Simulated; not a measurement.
# TiCo₃: what the fields show

Input

```
crystal:
  lattice:
    - [3.5635295392, 0.0, 0.0]
    - [0.0, 3.5635295392, 0.0]
    - [0.0, 0.0, 3.5070775861]
  atoms:
    - { symbol: Ti, position: [0.0, 0.0, 0.0] }
    - { symbol: Co, position: [0.0, 0.5, 0.5], spin: 0.3 }
    - { symbol: Co, position: [0.5, 0.0, 0.5], spin: 0.3 }
    - { symbol: Co, position: [0.5, 0.5, 0.0], spin: 0.3 }
basis:
  ecutwfc: 420
kpoints:
  mp_grid: { grid: [14, 14, 14] }
hamiltonian:
  xc: pbesol
scf:
  occupations: { method: gaussian, width: 0.1 }
output:
  forces: true
  stress: true
  eigenvalues: true
  populations: true
  write_density: true
  write_potential: true
  elf: true
  volumetric_format: npy
magnetization:
  spin_polarized: true
relax:
  adjacent_minimum: "off"
  f_tol: 0.008
  max_steps: 40
  cell: { stress_tol: 0.015, fix: [a, b, gamma] }
```

Command:

```sh
dft run input.yaml --threads 1 --pin off --max-ram 2560MiB --backend cpu --events-out ev --progress --plain --runs-dir out
```

Below, planes, directions and counts refer to the conventional cell (a = 3.56 Å, b = 3.56 Å, c = 3.48 Å, α = 90.00°, β = 90.00°, γ = 90.00°).

The fields are those of the run's last geometry, not of the input's.

Space group P4/mmm; changed on purpose from its base cell (biaxial strain in the a-b plane, c and atoms relaxed: +1.0 %); spin-polarised.

These are results of an electronic-structure code, DFT PBEsol, scalar-relativistic, plane waves, PAW, not measurements.

Core electrons are frozen (PAW), and the valence fields are smoothed inside the atomic spheres.

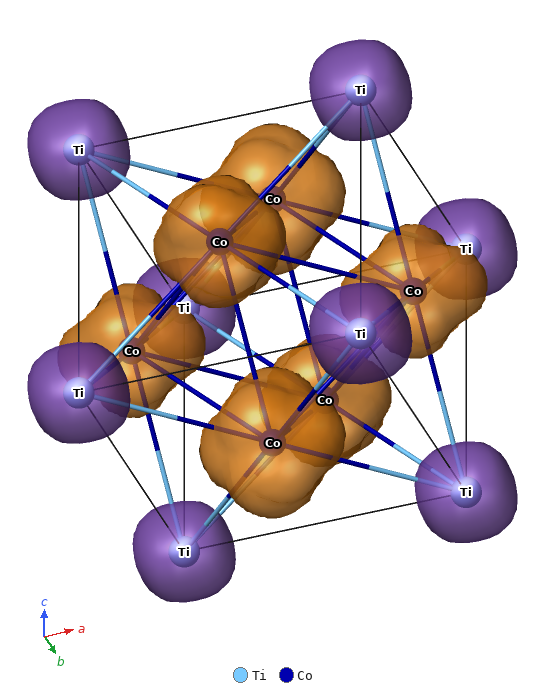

Figure 1. Isosurfaces of the magnetisation density (up minus down) at +0.02 (orange) and −0.02 e/Å³ (purple), seen at an oblique angle. Sticks mark near contacts.

Describe the spin distribution.

The largest spin moments sit on Co: +0.3 μB in one cell of 4 atoms, with smaller moments on other sites: Ti (up to −0.07 μB) and Co (up to +0.21 μB): parallel moments on the main sites in this solution. The cell of the calculation (4 atoms) carries 0.6 μB of net spin moment.

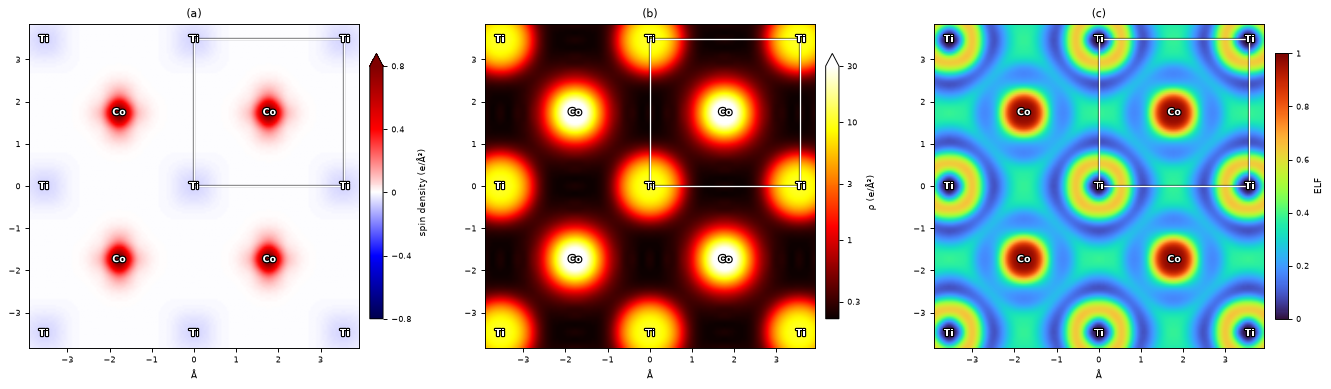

Figure 2. (a) spin density (up minus down); (b) valence pseudo-density; (c) ELF on the (010) plane of the conventional cell.

Read the bonding off the picture.

The section cuts through Ti and Co sites. Ti–Co (2.49 Å): ρ at the midpoint is about 0.33 e/Å³; the ELF is about 0.20 at the midpoint (no localised pair shows between them). Between the atoms the lowest density in this plane is 0.21 e/Å³. The features right at Ti and Co lie inside the PAW spheres, where the map follows smoothed inner orbitals and isn't to be read closely.

Does the calculation make it a metal, or give it a gap?

It is gapless in this calculation (a metal or semimetal).

Timing: the PBEsol cell relaxation behind this (4 atoms in its input) took 5.7 min on one thread of Intel Xeon 6975P-C (Granite Rapids), with a peak memory of 1 GiB. The host was shared, and the program was a development build.
